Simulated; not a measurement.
This input was run:

```
crystal:
  lattice:
    - [3.2899984505, 0.0, 0.0]
    - [-1.6449992252, 2.8492222365, 0.0]
    - [0.0, 0.0, 12.97]
  atoms:
    - { symbol: W, position: [0.3333333333, 0.6666666667, 0.25] }
    - { symbol: W, position: [0.6666666667, 0.3333333333, 0.75] }
    - { symbol: Se, position: [0.3333333333, 0.6666666667, 0.621] }
    - { symbol: Se, position: [0.6666666667, 0.3333333333, 0.121] }
    - { symbol: Se, position: [0.3333333333, 0.6666666667, 0.879] }
    - { symbol: Se, position: [0.6666666667, 0.3333333333, 0.379] }
kpoints:
  mp_grid: { grid: [11, 11, 3] }
  band_path:
    path:
      - [0.0, 0.0, 0.0]
      - [0.5, 0.0, 0.0]
      - [0.3333333333, 0.3333333333, 0.0]
      - [0.0, 0.0, 0.0]
      - [0.0, 0.0, 0.5]
      - [0.5, 0.0, 0.5]
      - [0.3333333333, 0.3333333333, 0.5]
      - [0.0, 0.0, 0.5]
      - [0.5, 0.0, 0.5]
    npoints: 14
scf:
  occupations: { method: fermi_dirac, width: 0.08 }
hamiltonian:
  xc: pbesol
  pseudopotentials: { kind: all_electron, lapw: { basis_error: 0.0005 } }
output:
  forces: true
  stress: true
  eigenvalues: true
  populations: true
  dos: { projected: true, de: 0.2, e_range: [-14, 8] }
```

Run as:
```bash
dft run input.yaml --threads 2 --pin off --max-ram 8192MiB --backend cpu --events-out ev --progress --plain --runs-dir out
```

What does the calculation give for the electronic structure? The path is Γ–M–K–Γ–A–L–H–A–L.

The material is gapped. The gap along this path is 0.93 eV and indirect, from the valence-band top at Γ to the conduction-band bottom between K and Γ; the smallest direct gap is 1.52 eV, at K. The top valence level at Γ is a single band, not degenerate (spin aside). The top valence band spans 1.5 eV and the lowest conduction band 1.7 eV. The direct gaps are 2.86 eV at A, 1.52 eV at K and 1.66 eV at H.

Spin-orbit coupling is left out, which matters for W.

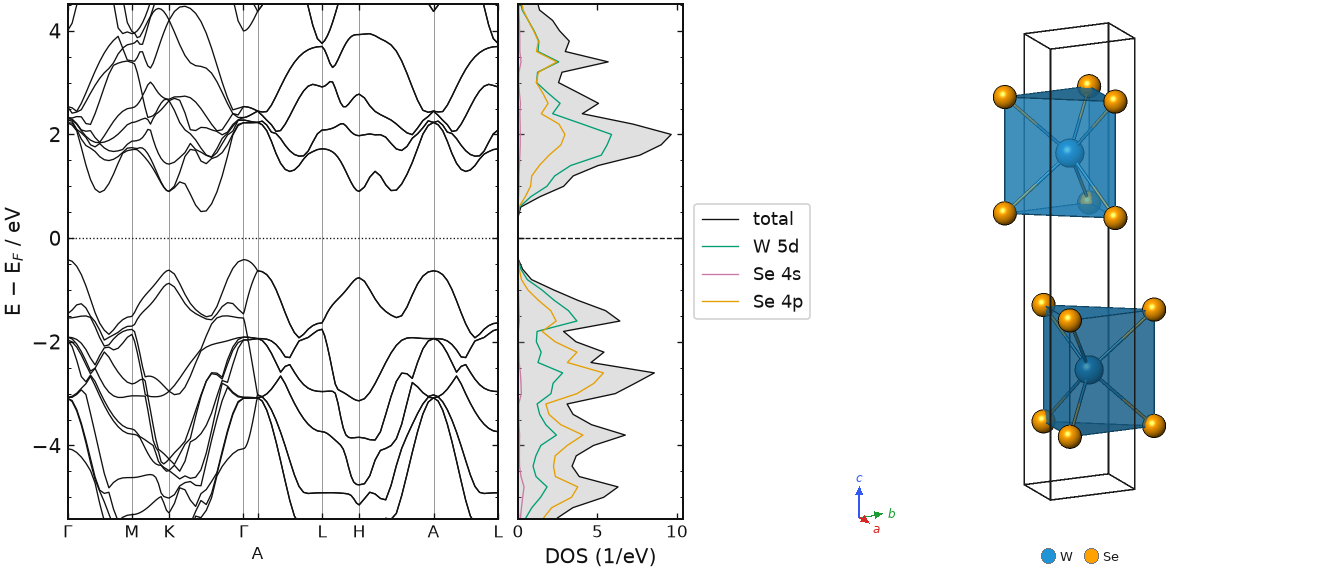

Band structure and density of states, beside the structure. Energies are counted from the Fermi level. The path runs straight from each named point to the next. The partial curves are projected on atomic shells.

The calculation behind this (6 atoms in its input) took 91 s of wall time on 2 threads of Intel Xeon 6975P-C (Granite Rapids), with a peak memory of 1.2 GiB. The host was shared, and the program was a development build.
